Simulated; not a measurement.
## HfO2: a changed input and its effect

System: HfO2 (Fm-3m, 3 atoms in the cell).
Method of the first run: DFT, PBE with spin-orbit coupling, plane waves, PAW.

The structure derives from an entry of the Crystallography Open Database. The geometry comes from this level: r2SCAN. Text and figures count atoms from 1; the logs count them from 0 in places.

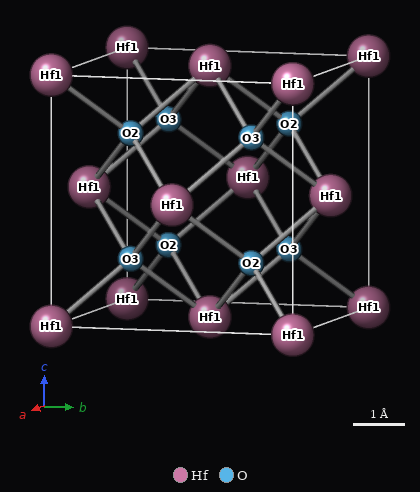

**Figure 1.** The input geometry (ball-and-stick view of the cell 4 times as large as that of the calculation, set on its symmetry axes, seen slightly off an axis; atoms are numbered from 1 in the order of the input).

**The input, the first run**
```yaml
crystal:
  lattice:
    - [0.0, 2.5291823175, 2.5291823175]
    - [2.5291823175, 0.0, 2.5291823175]
    - [2.5291823175, 2.5291823175, 0.0]
  atoms:
    - { symbol: Hf, position: [0.0, 0.0, 0.0] }
    - { symbol: O, position: [0.25, 0.25, 0.25] }
    - { symbol: O, position: [0.75, 0.75, 0.75] }
kpoints:
  mp_grid: { grid: [8, 8, 8] }
  band_path:
    path:
      - [0.0, 0.0, 0.0]
      - [0.5, 0.0, 0.5]
      - [0.625, 0.25, 0.625]
      - [0.375, 0.375, 0.75]
      - [0.5, 0.5, 0.5]
      - [0.5, 0.25, 0.75]
      - [0.0, 0.5, 0.5]
    npoints: 1
hamiltonian:
  xc: pbe
scf:
  occupations: { method: fixed }
  n_extra_bands: 8
magnetization:
  noncollinear: true
  spin_orbit: true
output:
  forces: true
  stress: true
  eigenvalues: true
```

Launched with:
```bash
dft run input.yaml --threads 2 --pin off --max-ram 2211MiB --backend cpu --events-out ev --progress --plain --runs-dir out
```

Hardware: 2 threads of Arm Neoverse N1, 90 GiB of memory available, shared host.

**Output, shortened to warnings, some set-up lines, iterations and results (the first run)**
```
Basis set: ecut = 420 eV, 609 PW (Γ), exchange–correlation on 48×48×48 points (8 copies of the dense FFT grid, shifted against one another)
Symmetry: 48 space group operations + 48 with time reversal
k-points: 29 of 512
Initial density: superposition of atomic densities (chi_scale 0.1, normalization cell, long waves kept (reshape's long-wave potential 0.00 eV rms))
[...]
SCF iter   1: F=—  HF=-16880.445434 eV  |F-HF|=—  |Δ(HF+E_count)|=         —  Δρ=8.01e-2  dr2=1.60e0  dr2_m=0.00e0 (ungated)  ethr=3.10e-3  |M|=0.00e0 ∫|m|=0.00e0 μB  …
SCF iter   2: F=—  HF=-16880.055324 eV  |F-HF|=—  |Δ(HF+E_count)|=   3.90e-1  Δρ=4.55e-2  dr2=4.52e-1  dr2_m=0.00e0 (ungated)  ethr=3.10e-3  |M|=0.00e0 ∫|m|=0.00e0 μB  …
SCF iter   3: F=—  HF=-16880.002167 eV  |F-HF|=—  |Δ(HF+E_count)|=   5.32e-2  Δρ=2.37e-2  dr2=8.39e-2  dr2_m=0.00e0 (ungated)  ethr=1.19e-3  |M|=0.00e0 ∫|m|=0.00e0 μB  …
SCF iter   4: F=—  HF=-16880.006380 eV  |F-HF|=—  |Δ(HF+E_count)|=   4.21e-3  Δρ=6.77e-3  dr2=6.24e-3  dr2_m=0.00e0 (ungated)  ethr=2.21e-4  |M|=0.00e0 ∫|m|=0.00e0 μB  …
SCF iter   5: F=—  HF=-16880.010635 eV  |F-HF|=—  |Δ(HF+E_count)|=   4.25e-3  Δρ=2.24e-3  dr2=6.28e-4  dr2_m=0.00e0 (ungated)  ethr=1.64e-5  |M|=0.00e0 ∫|m|=0.00e0 μB  …
SCF iter   6: F=—  HF=-16880.010770 eV  |F-HF|=—  |Δ(HF+E_count)|=   1.35e-4  Δρ=1.71e-4  dr2=2.24e-6  dr2_m=0.00e0 (ungated)  ethr=1.65e-6  |M|=0.00e0 ∫|m|=0.00e0 μB  …
SCF iter   7: F=—  HF=-16880.010771 eV  |F-HF|=—  |Δ(HF+E_count)|=   1.46e-6  Δρ=3.20e-5  dr2=1.23e-7  dr2_m=0.00e0 (ungated)  ethr=5.91e-9  |M|=0.00e0 ∫|m|=0.00e0 μB  …
SCF iter   8: F=-16880.010771 eV  HF=-16880.010771 eV  |F-HF|=3.48e-9  |Δ(HF+E_count)|=   1.54e-7  Δρ=3.07e-6  dr2=1.32e-9  dr2_m=0.00e0 (ungated)  ethr=2.63e-10  |M|=0.00e0 …
SCF 1 converged in 8 iterations: F = -16880.010771 eV  dr2 = 1.32e-9
NSCF: frozen V_eff on 7 k-points
SCF converged after 8 iterations
Magnetization: |M| = 0.0000 μB,  M = (+0.0000, +0.0000, +0.0000) μB
Absolute magnetization: 0.0000 μB (∫|m|)
  site 0: m = (+0.0000, +0.0000, +0.0000) μB, |m| = 0.0000 μB  (R = 0.90 Å)
  site 1: m = (+0.0000, +0.0000, +0.0000) μB, |m| = 0.0000 μB  (R = 0.90 Å)
  site 2: m = (+0.0000, +0.0000, +0.0000) μB, |m| = 0.0000 μB  (R = 0.90 Å)
Free energy (F): -16880.010771 eV
Harris-Foulkes:  -16880.010771 eV  (|F-HF|=3.48e-9)
Internal energy: -16880.010771 eV  (E = F + TS)
E sigma→0 (E₀):  -16880.010771 eV
Fermi energy:    16.200888 eV
--- Per-component energies (eV) ---
  E_band       = 59.424688
  E_kinetic    = 773.176618
  E_local      = -5715.068835  (includes V_loc(G=0)·N_el)
  E_nonlocal   = -1148.619596
  E_hartree    = 2624.875759
  E_xc         = -447.846458
  E_vxc        = -455.319495  (∫ρ·V_xc dr)
  E_paw        = -7261.254937  (= ΣΔE_a)
  E_vpaw       = 1355.500871  (= ΣTr[D̂ρ^β])
  E_aug_tail   = 0.005005  (compensation charges beyond the density's cutoff)
  E_ewald      = -5705.278326
  E_smearing   = -0.000000  (= −TS)
  E_closure    = -0.000000  (closes the sum)
  Σ components = -16880.010771   (vs F -16880.010771, Δ=0.00e0)
--- Forces (eV/Å), atoms counted from 1 ---
  atom   1  Hf    -0.00000000     0.00000000    -0.00000000
  atom   2  O     -0.00000000    -0.00000000     0.00000000
  atom   3  O      0.00000000    -0.00000000     0.00000000
  max |Σ_I F_I| component: 4.05e-18 eV/Å
--- Stress (GPa, compression-positive) ---
        5.746075      -0.000000      -0.000000
       -0.000000       5.746075      -0.000000
       -0.000000      -0.000000       5.746075
  P = ⅓ Tr σ = 5.7461 GPa (57.461 kbar)
```

For the second run the input was changed thus:
```diff
-  mp_grid: { grid: [8, 8, 8] }
+  mp_grid: { grid: [6, 6, 6] }
-  xc: pbe
+  xc: hse06
-  forces: true
-  stress: true
```

How does the second run compare with the first run?

The total energies belong to different methods, so their difference says nothing on which is more stable or more accurate. The gap on the mesh goes from 3.81 to 5.41 eV. The functional changes from PBE to HSE06. The SCF takes 15 iterations against 8. The irreducible k-points go from 29 to 16. On the same kind of shared host the second run took about 62 times as long.

**Output, shortened to warnings, some set-up lines, iterations and results (the second run)**
```
Basis set: ecut = 420 eV, 609 PW (Γ)
Symmetry: 48 space group operations + 48 with time reversal
k-points: 16 of 216
Initial density: superposition of atomic densities (chi_scale 0.1, normalization cell, long waves kept (reshape's long-wave potential 0.00 eV rms))
[...]
SCF iter   1: F=—  HF=-16880.402286 eV  |F-HF|=—  |Δ(HF+E_count)|=         —  Δρ=8.08e-2  dr2=1.62e0  dr2_m=0.00e0 (ungated)  ethr=1.00e-1  |M|=0.00e0 ∫|m|=0.00e0 μB  …
SCF iter   2: F=—  HF=-16880.048515 eV  |F-HF|=—  |Δ(HF+E_count)|=   3.54e-1  Δρ=4.55e-2  dr2=4.58e-1  dr2_m=0.00e0 (ungated)  ethr=4.27e-3  |M|=0.00e0 ∫|m|=0.00e0 μB  …
SCF iter   3: F=—  HF=-16880.001799 eV  |F-HF|=—  |Δ(HF+E_count)|=   4.67e-2  Δρ=2.42e-2  dr2=8.53e-2  dr2_m=0.00e0 (ungated)  ethr=1.21e-3  |M|=0.00e0 ∫|m|=0.00e0 μB  …
SCF iter   4: F=—  HF=-16880.009745 eV  |F-HF|=—  |Δ(HF+E_count)|=   7.95e-3  Δρ=8.03e-3  dr2=8.45e-3  dr2_m=0.00e0 (ungated)  ethr=2.19e-5  |M|=0.00e0 ∫|m|=0.00e0 μB  …
SCF iter   5: F=-16880.014185 eV  HF=-16880.014383 eV  |F-HF|=1.99e-4  |Δ(HF+E_count)|=   4.64e-3  Δρ=1.40e-3  dr2=3.60e-4  dr2_m=0.00e0 (ungated)  ethr=2.19e-5  |M|=0.00e0 …
[... 8 lines ...]
SCF iter   1: F=—  HF=-16863.602719 eV  |F-HF|=—  |Δ(HF+E_count)|=         —  Δρ=1.34e-4  dr2=3.18e-6  dr2_m=0.00e0 (ungated)  ethr=1.47e-5  |M|=0.00e0 ∫|m|=0.00e0 μB  …
SCF iter   2: F=—  HF=-16863.602726 eV  |F-HF|=—  |Δ(HF+E_count)|=   6.41e-6  Δρ=6.33e-5  dr2=5.92e-7  dr2_m=0.00e0 (ungated)  ethr=7.26e-9  |M|=0.00e0 ∫|m|=0.00e0 μB  …
SCF iter   3: F=—  HF=-16863.602726 eV  |F-HF|=—  |Δ(HF+E_count)|=   1.04e-7  Δρ=4.06e-5  dr2=1.67e-7  dr2_m=0.00e0 (ungated)  ethr=1.38e-9  |M|=0.00e0 ∫|m|=0.00e0 μB  …
SCF iter   4: F=-16863.602726 eV  HF=-16863.602726 eV  |F-HF|=5.47e-9  |Δ(HF+E_count)|=   2.76e-8  Δρ=1.00e-5  dr2=2.59e-8  dr2_m=0.00e0 (ungated)  ethr=1.51e-11  |M|=0.00e0 …
SCF 3 converged in 4 iterations: F = -16863.602726 eV  dr2 = 2.59e-8
hybrid outer 2: dexx = +3.071e-6 eV, tail = 1.90e-7 eV, Δε = 6.13e-3 eV (about 2.54e-4 eV left of the loop's levels)
NSCF: frozen V_eff on 7 k-points
hybrid SCF converged: 2 outer / 10 inner (+5 warm-up), last move |dexx| = 3.07e-6 eV, tail = 1.90e-7 eV
Magnetization: |M| = 0.0000 μB,  M = (+0.0000, +0.0000, +0.0000) μB
Absolute magnetization: 0.0000 μB (∫|m|)
  site 0: m = (+0.0000, +0.0000, +0.0000) μB, |m| = 0.0000 μB  (R = 0.90 Å)
  site 1: m = (+0.0000, +0.0000, +0.0000) μB, |m| = 0.0000 μB  (R = 0.90 Å)
  site 2: m = (+0.0000, +0.0000, +0.0000) μB, |m| = 0.0000 μB  (R = 0.90 Å)
Free energy (F): -16863.602726 eV
Frozen-core exchange: fock
Harris-Foulkes:  -16863.602725 eV  (|F-HF|=5.47e-9)
Internal energy: -16863.602726 eV  (E = F + TS)
E sigma→0 (E₀):  -16863.602726 eV
Fermi energy:    15.156372 eV
--- Per-component energies (eV) ---
  E_band       = -39.883718
  E_kinetic    = 770.856701
  E_local      = -5703.851460  (includes V_loc(G=0)·N_el)
  E_nonlocal   = -1166.024757
  E_hartree    = 2618.033013
  E_xc         = -354.631763
  E_vxc        = -359.598921  (∫ρ·V_xc dr)
  E_exx        = -154.638804  (= α·E_x^exact, valence–valence)
  E_paw        = -7169.225572  (= ΣΔE_a)
  E_vpaw       = 1491.939947  (= ΣTr[D̂ρ^β])
  E_aug_tail   = 0.004964  (compensation charges beyond the density's cutoff)
  E_ewald      = -5705.278326
  E_core_change = 1.153279  (= ΣΔE_core)
  E_smearing   = -0.000000  (= −TS)
  E_closure    = -0.000000  (closes the sum)
  Σ components = -16863.602726   (vs F -16863.602726, Δ=0.00e0)
```

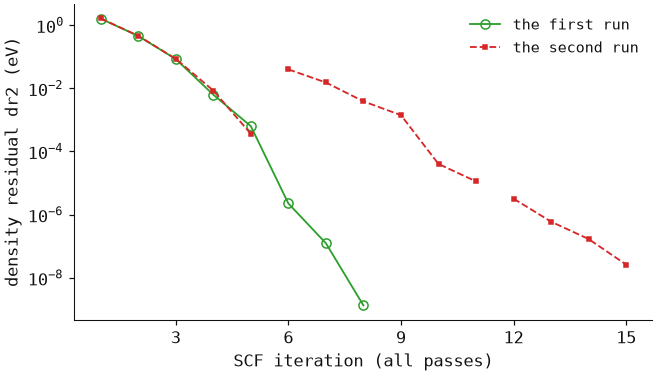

**Figure 2.** Convergence of the two runs: density residual dr2 against the SCF iteration. A break in a curve parts two SCF passes. The first run takes 8 iterations in all, and the second run takes 15.

**The two runs side by side**

```csv
quantity,the first run,the second run
outcome,converged,converged
free energy per atom (eV),−5626.6703,−5621.2009
gap on the mesh (eV),3.81,5.41
net moment of the cell (μB),0.00,0.00
absolute moment of the cell (μB),0.00,0.00
pressure (GPa),5.75,–
largest force (eV/Å),0.000,–
SCF iterations,8,15
irreducible k-points,29,16
plane waves at Γ,609,609
wall time (shared host),10 s,10 min
```

For the first run: The cell is under a pressure of 5.7 GPa at this level, so it is not at its equilibrium volume.
